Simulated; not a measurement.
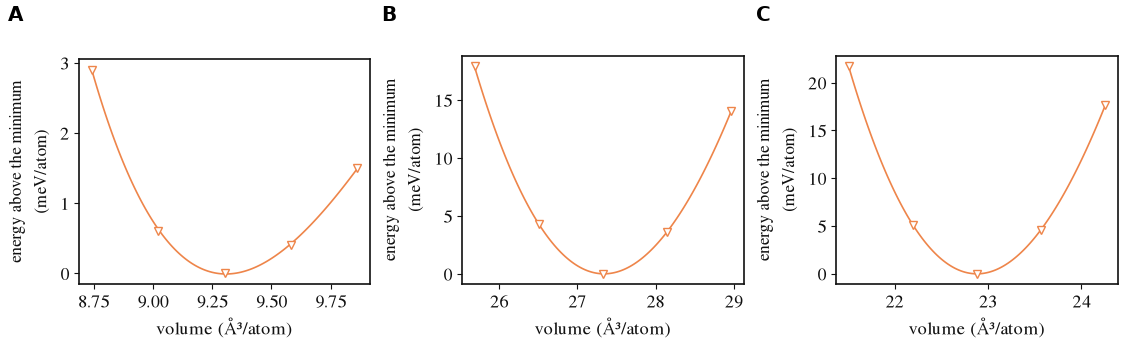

Each panel shows the energy above the minimum against volume for one of these solids: AlAs, F-43m (No. 216); C, Fmmm (No. 69); Sn, I4/mmm (No. 139).

Method: third-order Birch-Murnaghan fit to density functional energies at scaled volumes of the given relaxed cell, shape and atoms relaxed at each volume (as far as symmetry leaves them free); energies count from the fitted minimum; plane waves with PAW datasets, Γ-centred k mesh. Level: r2SCAN, no spin polarisation.

Question: Match the panels to the solids.

Answer: A is C (energy above the minimum from 0.0 meV/atom to 2.9 meV/atom, V0 9.308 Å³/atom, B0 20 GPa); B is Sn (energy above the minimum from 0.0 meV/atom to 17.9 meV/atom, V0 27.34 Å³/atom, B0 51.4 GPa); C is AlAs (energy above the minimum from 0.0 meV/atom to 21.7 meV/atom, V0 22.88 Å³/atom, B0 75.9 GPa).

For C, limits of the calculation: a crossing between the sampled k points may be missed; pressure derivative unusual.

Run times: 15 of the runs behind this took 2.7 s to 1.9 min of wall time each (median 18 s), on 1 to 2 threads of various Intel Xeon processors. The hosts were shared with other jobs. The program was a development build.
